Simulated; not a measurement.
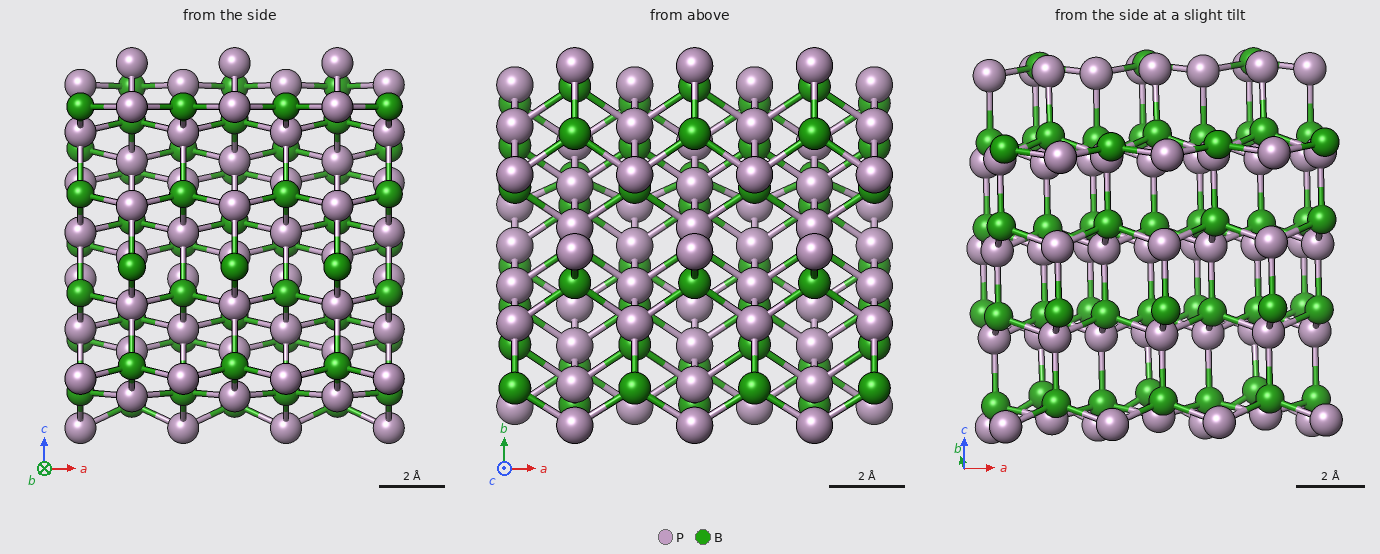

A ball-and-stick picture of a periodic slab, seen from the side, from above and from the side at a slight tilt. The surface normal points up in side views; the vacuum is left out. 3×1 cells are drawn in the plane, with atoms at the edges repeated.

The cell holds 15 B, 16 P. The slab was cut from bulk BP (F-43m).

What do the upper and lower surfaces expose?

Answer. The top face ends in P, the bottom face in P.

Read the thickness off the scale bar.

Answer. About 11 Å from the lowest to the highest atom.

Which crystal face is exposed?

Answer. (2 2 1).

The model was built from a structure as deposited in the Crystallography Open Database, from which, or from its relaxed cell, a slab was cut. The atoms were relaxed in a fixed cell with the program, DFT PBEsol, scalar-relativistic, plane waves, PAW.

Timing: the PBEsol relaxation behind this (31 atoms in its input) took 3.3 min (wall time) on 4 threads of Intel Xeon Platinum 8488C (Sapphire Rapids), with a peak memory of 2.1 GiB. The host was shared, so the time is rough. The program was a development build.
